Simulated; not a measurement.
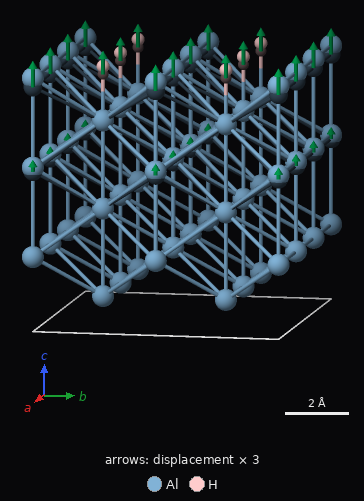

This is a constrained relaxation of a slab of composition Al6H (cut from the Fm-3m phase). The starting structure is drawn faded, the final one solid; green arrows show the displacements, 3 times their true length.

Style: ball-and-stick. Shown: the 3 × 2 repeat of the cell, outlined in the plane, without the vacuum, slightly off an axis.

Case: H put over an Al atom of a lower plane. The slab is the (1 1 0) face of Al with H on it. 3 atoms are held fixed.

Method: DFT PBEsol, scalar-relativistic, plane waves, PAW.

Input
```yaml
crystal:
  lattice:
    - [2.8394270062, 0.0, 0.0]
    - [0.0, 4.0155561815, 0.0]
    - [0.0, 0.0, 26.0985675155]
  atoms:
    - { symbol: Al, position: [0.5, 0.5, 0.3256883733] }
    - { symbol: Al, position: [0.0, 0.0, 0.3800865123] }
    - { symbol: Al, position: [0.5, 0.5, 0.4344846513] }
    - { symbol: Al, position: [0.0, 0.0, 0.4863154555] }
    - { symbol: Al, position: [0.5, 0.5, 0.5431153486] }
    - { symbol: Al, position: [0.0, 0.0, 0.5914115929] }
    - { symbol: H, position: [0.5, 0.5, 0.6013738255] }
basis:
  ecutwfc: 420
kpoints:
  mp_grid: { grid: [10, 7, 1] }
hamiltonian:
  xc: pbesol
scf:
  occupations: { method: gaussian, width: 0.1 }
output:
  forces: true
  eigenvalues: true
  write_density: true
  write_potential: true
  elf: true
  volumetric_format: npy
relax:
  adjacent_minimum: "off"
  f_tol: 0.03
  max_steps: 70
  constraints: [{ sites: [0, 1, 2] }]
efield:
  axis: 3
  dipole_correction: true
  ramp_width: 0.04
```

Run as
```bash
dft run input.yaml --threads 1 --pin off --max-ram 2560MiB --backend cpu --events-out ev --progress --plain --runs-dir out
```

Question: Describe the change and its energy.

Answer: The largest move is that of Al6, 0.29 Å along the normal (+c). Largest moves by element: Al 0.29 Å, H 0.26 Å. The cell stays as it was. Among the contacts that change: Al5–H7 1.520 → 1.756 Å, Al4–Al6 2.743 → 2.900 Å, Al5–Al6 2.763 → 2.894 Å, Al2–Al4 2.772 → 2.901 Å. Over 4 geometry steps the energy falls by 0.257 eV per cell of the calculation. The largest force component left free by the constraints goes from 2.5 to 0.011 eV/Å.

Limits of the set-up: the periodic images lie only 2.8 Å apart, so the values are limited by the cell's size.

Cost: the PBEsol relaxation behind this (7 atoms in its input) took 38 s of wall time on one thread of Intel Xeon 6975P-C (Granite Rapids), with a peak memory of 0.52 GiB. The host was shared, and the program was a development build.
